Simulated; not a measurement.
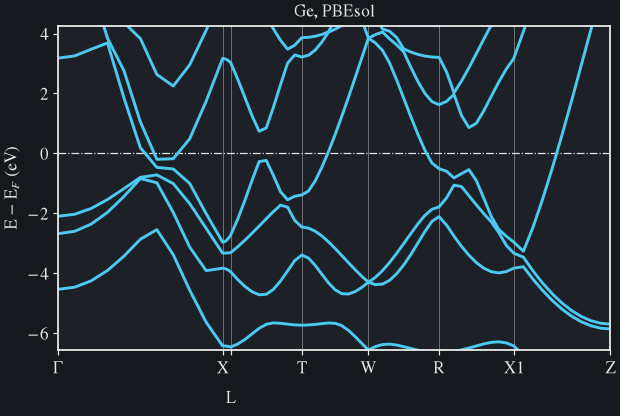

Band structure. Energies are counted from the Fermi level. The path runs straight from each named point to the next.

System: Ge, space group Imma, 2 atoms in the primitive cell, strain z fixed volume of −0.04.

```cif
data_structure
_symmetry_space_group_name_H-M 'Imma'
_symmetry_Int_Tables_number 74
_cell_length_a 5.0947
_cell_length_b 5.4111
_cell_length_c 2.7589
_cell_angle_alpha 90.000
_cell_angle_beta 90.000
_cell_angle_gamma 90.000
_cell_volume 76.06
loop_
_atom_site_label
_atom_site_type_symbol
_atom_site_symmetry_multiplicity
_atom_site_Wyckoff_symbol
_atom_site_fract_x
_atom_site_fract_y
_atom_site_fract_z
_atom_site_occupancy
Ge1 Ge 4 e 0.00000 0.75000 0.06406 1
```

Computed with an electronic-structure code: PBEsol, all-electron LAPW, no spin polarisation, no spin-orbit coupling, 11×11×11 k mesh, Fermi-Dirac smearing of 0.05 eV.

Question: Is there a gap at the Fermi level?

Answer: A metal: bands cross the Fermi level along this path.

Question: Which levels at T lie nearest to the Fermi level?

Answer: At T the nearest levels lie 1.39 eV below and 3.22 eV above the Fermi level.

This isn't the form of Ge at room conditions, which is diamond. Bands are joined in order of energy, so crossings between the computed points show as kinks or gaps. In reduced coordinates of the cell that was run, X is (0.315, 0.315, −0.315), L is (0.287, 0.343, −0.287), T is (0, 0.5, 0), W is (0.25, 0.25, 0.25), R is (0.5, 0, 0), X1 is (0.685, −0.315, 0.315) and Z is (0.5, −0.5, 0.5).

The PBEsol band structure behind this (2 atoms in its input) took 85 s (wall time) on one thread of Intel Xeon at 2.5 GHz (Skylake/Cascade Lake), with a peak memory of 0.6 GiB. Command: `dft run input.yaml --threads 1 --pin off --max-ram 3072MiB --backend cpu --events-out ev --progress --plain --runs-dir out`. The host was shared with other jobs. The program was a development build.
